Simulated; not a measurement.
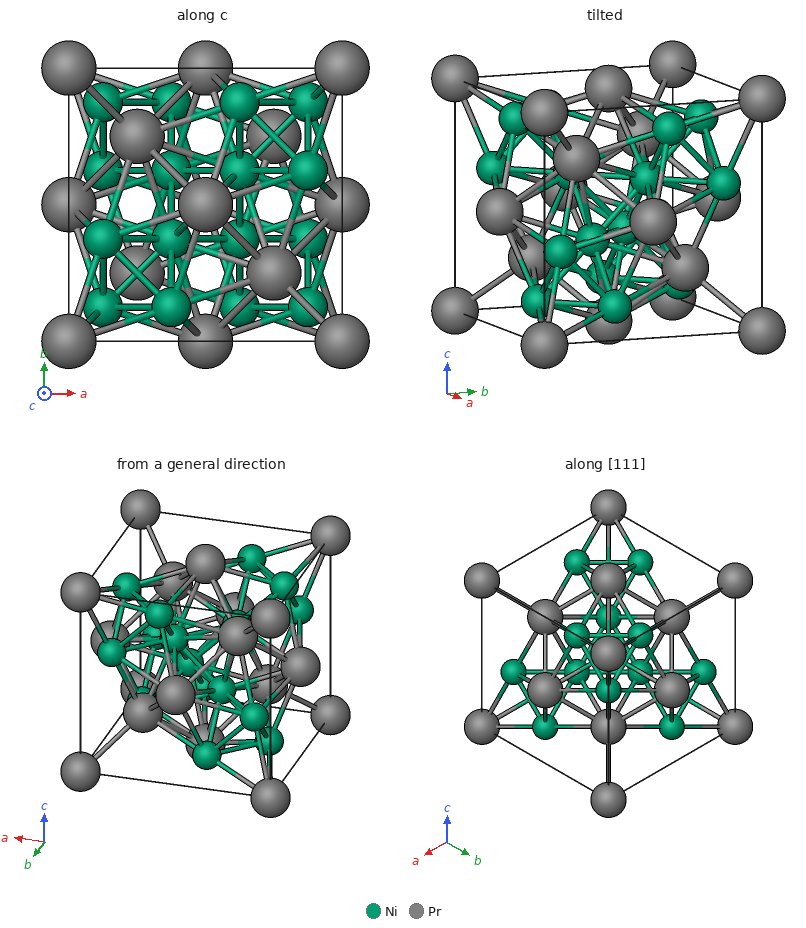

Ball-and-stick drawing of the structure, looking along the c axis, slightly off an axis, from a general direction and along [111]. The wireframe shows the conventional unit cell.

Cell dimensions are a = 7.39 Å, b = 7.39 Å, c = 7.39 Å, α = 90.00°, β = 90.00°, γ = 90.00°.

Connected in the drawing: Ni–Ni up to 2.92 Å, Ni–Pr up to 3.43 Å, Pr–Pr up to 3.51 Å (cut-off distances).

Determine the stoichiometry.

Answer. PrNi2. The cell holds 8 Pr, 16 Ni, counting shared atoms by their share.

What lattice type does the structure have?

Answer. Face-centred cubic.

Give the space group.

Answer. Fd-3m (No. 227), with Ni on 16d and Pr on 8a.

To which structure type does it belong?

Answer. Cubic Laves phase (C15, MgCu₂ type).

What does the coordination shell of Ni look like?

Answer. Six Ni and six Pr (about 2.6 Å to Ni, 3.1 Å to Pr).

What kind of network do the bonds form?

Answer. The bonds build a three-dimensional framework.

About the cell: it is a structure as deposited in the Crystallography Open Database, scaled to 104.3 % of the listed volume, and it is unrelaxed. It went into a calculation with the program.

At this level of theory the cell isn't at rest (stretched, at -7 GPa), so its distances can differ from those at equilibrium, the more so the softer the solid.

The run behind this (6 atoms in its input) took 16 min (wall time) on one thread of AMD EPYC 7R43 (Zen 3), with a peak memory of 1.6 GiB. Command: `dft run input.yaml --threads 1 --pin off --max-ram 2560MiB --backend cpu --events-out ev --progress --plain --runs-dir out`. The host was shared, and the program was a development build.
